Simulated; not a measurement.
## Ti2InC: an electron-density study

Space group P6_3/mmc; the calculation finds a residual pressure of about −4 GPa at this fixed cell. The cell comes from a database of computed structures, not from a measurement.

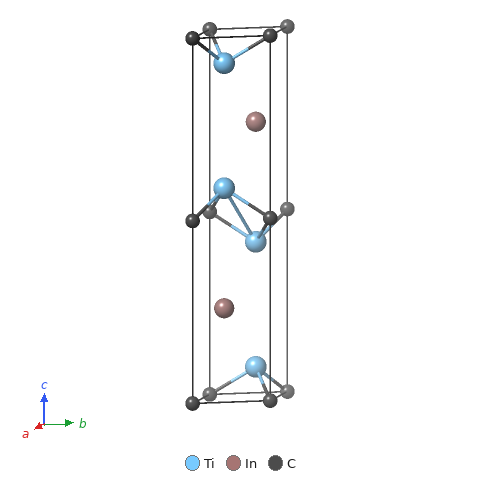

The conventional cell.

Input

```
crystal:
  lattice:
    - [3.1355898063, 0.0, 0.0]
    - [-1.5677949031, 2.7155004281, 0.0]
    - [0.0, 0.0, 14.13051323]
  atoms:
    - { symbol: Ti, position: [0.66666667, 0.33333333, 0.57876047] }
    - { symbol: Ti, position: [0.66666667, 0.33333333, 0.92123953] }
    - { symbol: Ti, position: [0.33333333, 0.66666667, 0.07876047] }
    - { symbol: Ti, position: [0.33333333, 0.66666667, 0.42123953] }
    - { symbol: In, position: [0.66666667, 0.33333333, 0.25] }
    - { symbol: In, position: [0.33333333, 0.66666667, 0.75] }
    - { symbol: C, position: [0.0, 0.0, 0.5] }
    - { symbol: C, position: [0.0, 0.0, 0.0] }
basis:
  ecutwfc: 420
  fft_grid_basis: typed
kpoints:
  mp_grid: { grid: [12, 12, 4] }
hamiltonian:
  xc: pbesol
  pseudopotentials: { kind: paw }
scf:
  occupations: { method: gaussian, width: 0.05 }
output:
  forces: true
  stress: true
  eigenvalues: true
  bader: true
  write_density: true
  volumetric_format: npy
  elf: true
```

Run with:

```sh
dft run input.yaml --threads 2 --pin off --max-ram 4096MiB --backend cpu --events-out ev --progress --plain --runs-dir out
```

The picture shows the conventional cell (a = 3.14 Å, b = 3.14 Å, c = 14.13 Å, α = 90.00°, β = 90.00°, γ = 120.00°).

All numbers below come from DFT PBEsol, scalar-relativistic, plane waves, PAW.

Core electrons are frozen (PAW), so the maps are meaningful between the atoms, not at the nuclei.

Part 1: Bonding charge

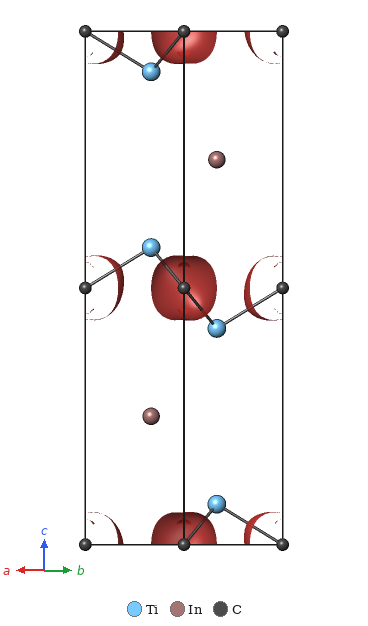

Density of the crystal less the sum of free-atom densities: red surfaces at +0.06, none at −0.06 e/Å³, in the conventional cell seen along [110] (the regions close to the nuclei are left out). Cores are masked to 1.0 Å (Ti), 0.9 Å (In) and 0.6 Å (C).

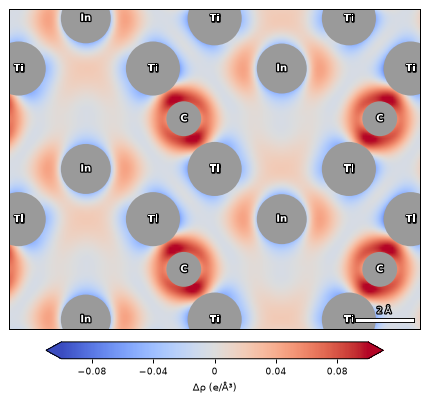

Also shown: a map on the (110) plane of the conventional cell, with grey discs over the atomic cores.

> Read the map: where is density gained and where lost?

C–Ti (2.13 Å): Δρ is +0.08 e/Å³ at the midpoint (close to a masked core, so read it with care).
- Ti–Ti (2.87 Å): Δρ is about zero at the midpoint.
- In–Ti (3.02 Å): Δρ is +0.02 e/Å³ at the midpoint.
- In–In (3.14 Å): Δρ is +0.005 e/Å³ at the midpoint (this contact isn't in the plane drawn).
- Over the whole cell, outside the masked cores, the largest gain, 0.11 e/Å³, lies 0.8 Å from a carbon nucleus and 1.3 Å from a titanium one, and the largest loss lies at the edge of the masked core of Ti.
- In all about 0.19 e an atom is rearranged against the free atoms.
- Bader charges: Ti +1.35, In −0.72 and C −1.99 e.

Part 2: One group of states

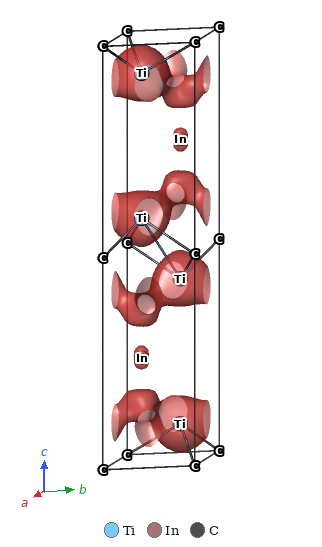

Density of the Kohn–Sham states from −1.2 to 0.0 eV about the Fermi level (the filled states just under the Fermi level), scaled to one electron a cell: red surface at 0.01 1/Å³, in the conventional cell seen slightly off an axis.

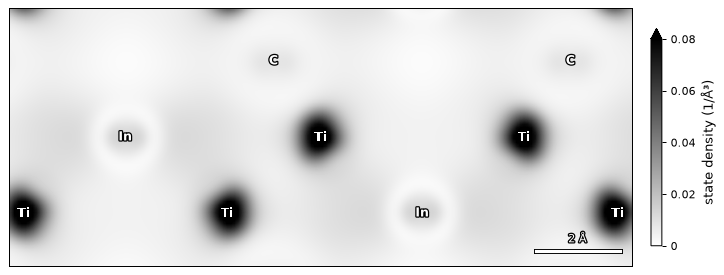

The same field as a map on the (110) plane of the conventional cell.

> What is the character of these states?

Löwdin projections on the PAW files' atomic orbitals give Ti 3d (70 %) and In 5p (20 %). In space (atomic cells sized by Bader volumes) the density divides as Ti about 60 %, In about 30 % and C about 10 %.

Part 3: Change of volume

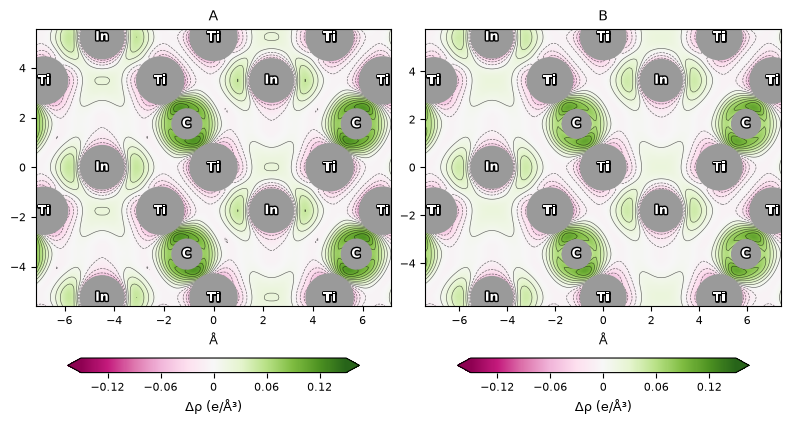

Ti2InC: deformation density on the (110) plane of the conventional cell at two volumes, with the same fractional coordinates and one colour scale. Grey discs cover the cores. Panel A has 90 % of the volume of panel B.

> How do bonds, bonding charge and pressure respond to this change of volume?

From B to A, In–Ti goes from 3.02 to 2.92 Å, and Δρ at its midpoint stays at +0.02 e/Å³.
The pressure is −4 GPa in B and 15 GPa in A.
Bader charges in B: Ti +1.35, In −0.72 and C −1.99 e; in A: Ti +1.33, In −0.71 and C −1.95 e.
The rearranged charge is 0.19 e an atom in B and 0.19 e in A.
The scaled cell isn't relaxed: forces reach 0.8 eV/Å.

Part 4: Putting it together

Charge passes from Ti (Pauling electronegativity 1.54, the largest loss an atom) to C (2.55, the largest gain), the direction that the scale predicts. The two pressures give a mean stiffness −ΔP/Δln V of about 182 GPa over this range, with the atoms held at their fractional positions.

Time and hardware: 3 timed runs behind this (inputs of 8 atoms) took 23 to 67 s of wall time each, on 2 threads of Arm Neoverse N1. The hosts were shared, and the program was a development build.
